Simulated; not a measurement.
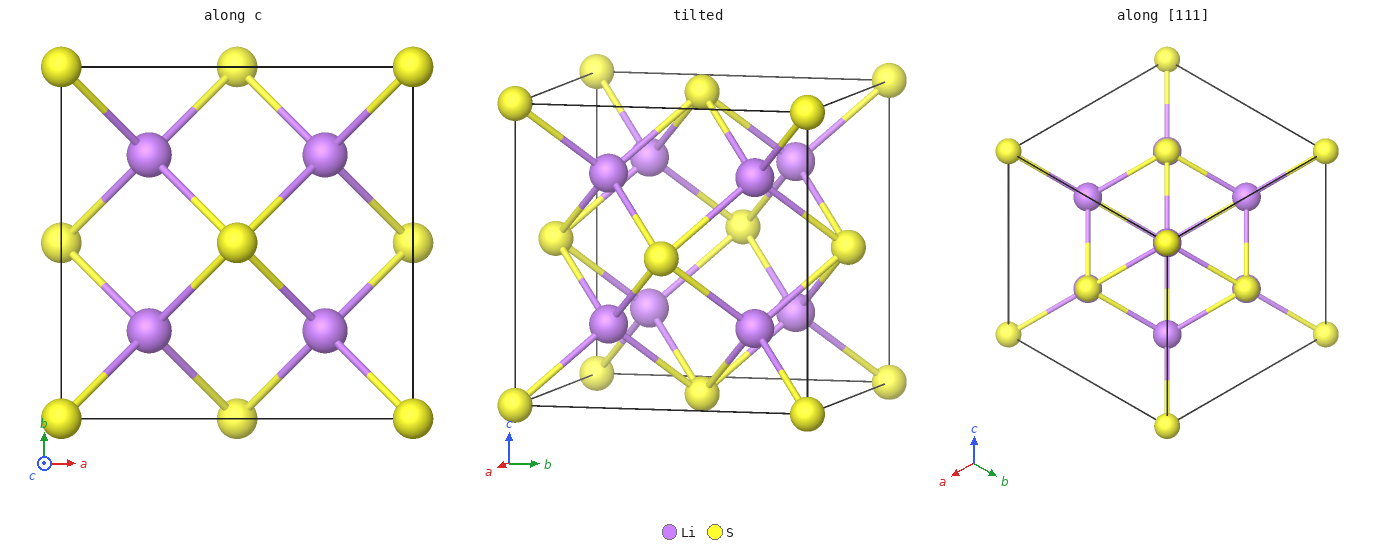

Ball-and-stick drawing of the structure, looking along the c axis, slightly off an axis and along [111]. The lines enclose the conventional unit cell; boundary atoms appear with their images.

Edges and angles: a = 5.69 Å, b = 5.69 Å, c = 5.69 Å, α = 90.00°, β = 90.00°, γ = 90.00°.

**Determine the stoichiometry.**

Li2S. The cell holds 8 Li, 4 S, counting shared atoms by their share.

**What space-group symmetry does the structure have?**

Fm-3m (No. 225), with Li on 8c and S on 4a.

**What is Li bonded to?**

Four S in a tetrahedral arrangement at about 2.5 Å.

Its origin is a structure as deposited in the Crystallography Open Database. Earlier steps of the study may have refined or changed the cell and positions. The program was used for an electronic-structure calculation on it.

Run time: the HSE06 single point behind this (3 atoms in its input) took 2.9 s of wall time on 4 threads of Arm Neoverse V1. The host was shared with other jobs. The program was a development build.
